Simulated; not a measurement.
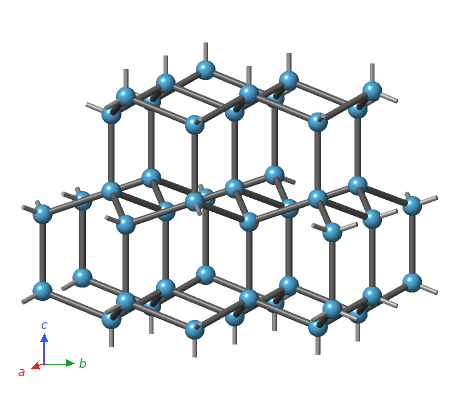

The net above was derived from one of the structures below (computed or model cells, partly hypothetical) by pruning terminal atoms and folding two-connected atoms into edges (only the bonds listed count; of a layer or chain structure one layer or chain is shown).

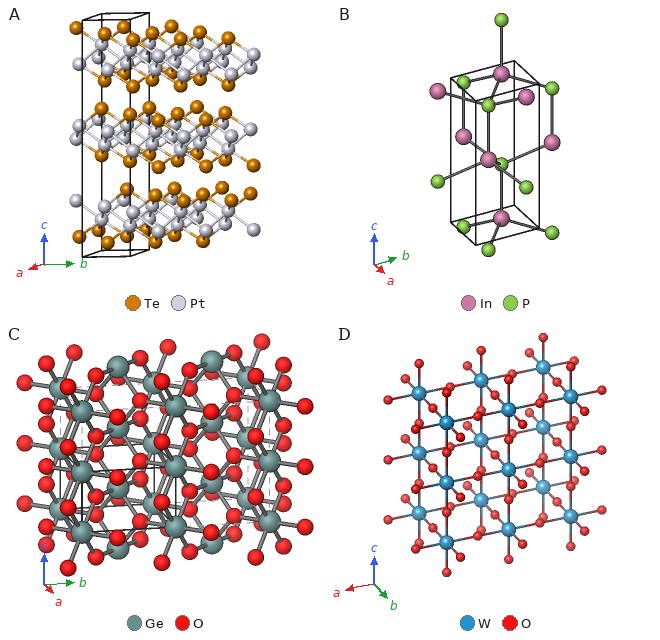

A: TePt (bonds: Pt–Pt below 3 Å and Pt–Te below 2.9 Å)
B: InP (bonds: In–P below 2.9 Å)
C: GeO2 (bonds: Ge–O below 2.2 Å)
D: WO3 (bonds: O–W below 2.2 Å)
All are geometries used in or obtained from electronic-structure calculations.

Which structure gives this net?

B, InP: a uninodal 4-connected, three-periodic net; In and P are 4-connected nodes. It is the lon net, known from lonsdaleite, wurtzite and tridymite. The others give a binodal (3,6)-connected, two-periodic (layers) net (A), a binodal (3,6)-connected, three-periodic net (C) and a uninodal 6-connected, three-periodic net (D).

Cost: 4 timed runs behind this (inputs of 4 to 6 atoms) needed 9.6 s to 4.6 min of wall time each, on 1 to 2 threads of various Arm Neoverse and Intel Xeon processors. The hosts were shared, and the program was a development build.
